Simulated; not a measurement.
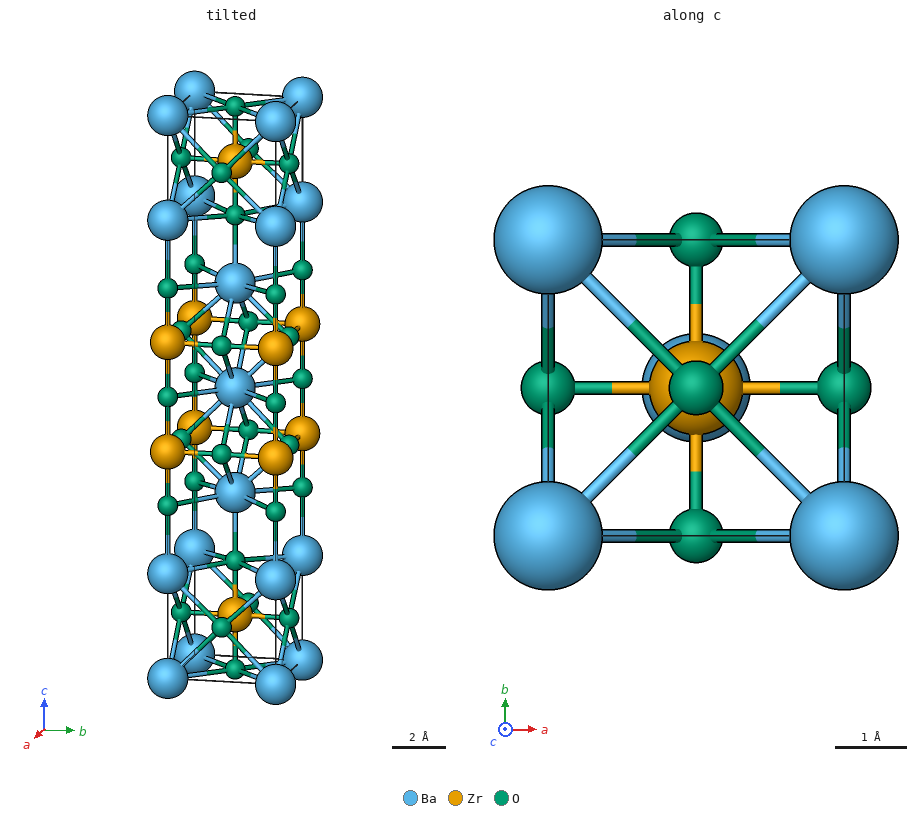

Shown here is a ball-and-stick view of the crystal, taken slightly off an axis and along the c axis. The outline marks the conventional unit cell.

Ba$_{3}$Zr$_{2}$O$_{7}$, space group I4/mmm (No. 139), a = 4.203 Å, b = 4.203 Å, c = 21.853 Å, α = 90.00°, β = 90.00°, γ = 90.00°. Starting structure: a structure listed in the Materials Project. Earlier steps of the study, as a rule a relaxation of our own, may have changed the cell and positions, so they can lie some per cent off the listed ones. The program was used for an electronic-structure calculation on it.

This one geometry was computed with an electronic-structure code (DFT, plane waves, PAW) at five levels of theory: PBE with spin-orbit coupling, HSE06, PBE, PBE0 and r2SCAN. It was relaxed beforehand with r2SCAN.

Which level gives the highest pressure at this volume, and what does that say about its equilibrium volume?

Highest: PBE with spin-orbit coupling (2.1 GPa) and PBE (2.1 GPa), which points to the largest equilibrium volume. Lowest, with the smallest volume: HSE06 (-1.3 GPa) and PBE0 (-1.3 GPa). Levels within 0.5 GPa of each other can't be told apart.

How does the band gap change with the level of theory?

PBE with spin-orbit coupling: a gap of 3.21 eV, indirect; PBE: a gap of 3.22 eV, indirect; r2SCAN: a gap of 3.72 eV, indirect; HSE06: a gap of 4.69 eV, indirect; PBE0: a gap of 5.44 eV, indirect.

Collect the results in a table.

| level | cutoff (eV) | k-mesh of the run's cell | gap (eV) | pressure (GPa) |
| --- | --- | --- | --- | --- |
| PBE with spin-orbit coupling | 420 | 8×8×8 | 3.21 | 2.1 |
| HSE06 | 420 | 6×6×6 | 4.69 | -1.3 |
| PBE | 420 | 8×8×8 | 3.22 | 2.1 |
| PBE0 | 420 | 6×6×6 | 5.44 | -1.3 |
| r2SCAN | 500 | 8×8×8 | 3.72 | 0.0 |

Gaps are taken on the k-mesh, the band path or extra points of each run.

Timing: 5 timed runs behind this (inputs of 12 atoms) took 16 s to 7.3 min of wall time each (median 54 s), on one NVIDIA H100 GPU, with 2 threads of AMD EPYC 7R13 (Zen 3). Of these: r2SCAN single point, 16 s; PBE band structure, 18 s; HSE06 single point, 6.2 min; PBE0 single point, 7.3 min. This isn't a like-for-like benchmark. The hosts were shared, so the times are rough. The program was a development build.
